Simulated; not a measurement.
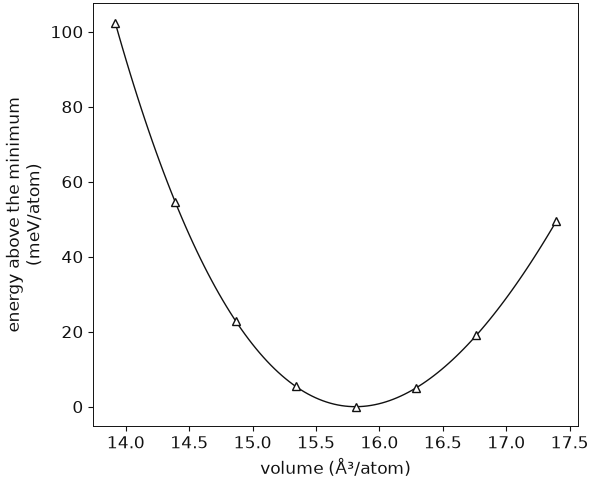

The figure shows the energy above the minimum against volume for Ti₃Al₅, space group P4/mmm (No. 123).

The given structure:
```
Ti Al
1.0
     3.89829    0.00000    0.00000
     0.00000    3.89829    0.00000
     0.00000    0.00000    8.32493
Ti Al
3 5
Direct
  0.00000 0.00000 0.50000
  0.50000 0.50000 0.00000
  0.50000 0.50000 0.50000
  0.00000 0.50000 0.25133
  0.00000 0.50000 0.74867
  0.50000 0.00000 0.25133
  0.50000 0.00000 0.74867
  0.00000 0.00000 0.00000
```

Computed with an electronic-structure code: third-order Birch-Murnaghan fit to density functional energies at scaled volumes of the given relaxed cell, shape and atoms relaxed at each volume (as far as symmetry leaves them free); energies count from the fitted minimum; plane waves with PAW datasets, Γ-centred k mesh. Level: r2SCAN, no spin polarisation.

```
       setting     value
   wave cutoff    500 eV
        k mesh   10×10×4
   occupations  Gaussian
smearing width    0.1 eV
```

From this curve and the settings, what does the calculation give for the pressure at the same points?

The pressure falls from 19.23 GPa at volume 13.916 Å³/atom to −9.22 GPa at 17.395 Å³/atom, and changes sign near 15.81 Å³/atom.

```tsv
volume (Å³/atom)	pressure (GPa)
13.916	19.23
14.391	13.29
14.865	8.19
15.339	3.79
15.814	0.00
16.288	-3.27
16.763	-6.08
17.395	-9.22
```

Wall times with 8 atoms in the input, where recorded: r2SCAN fixed-volume relaxation (7 runs), 2.1 to 2.7 min each; r2SCAN cell relaxation, 2.5 min. They ran on 2 threads of Intel Xeon at 2.5 GHz (Skylake/Cascade Lake). This isn't a like-for-like benchmark. The hosts were shared, so the times are rough. The program was a development build.
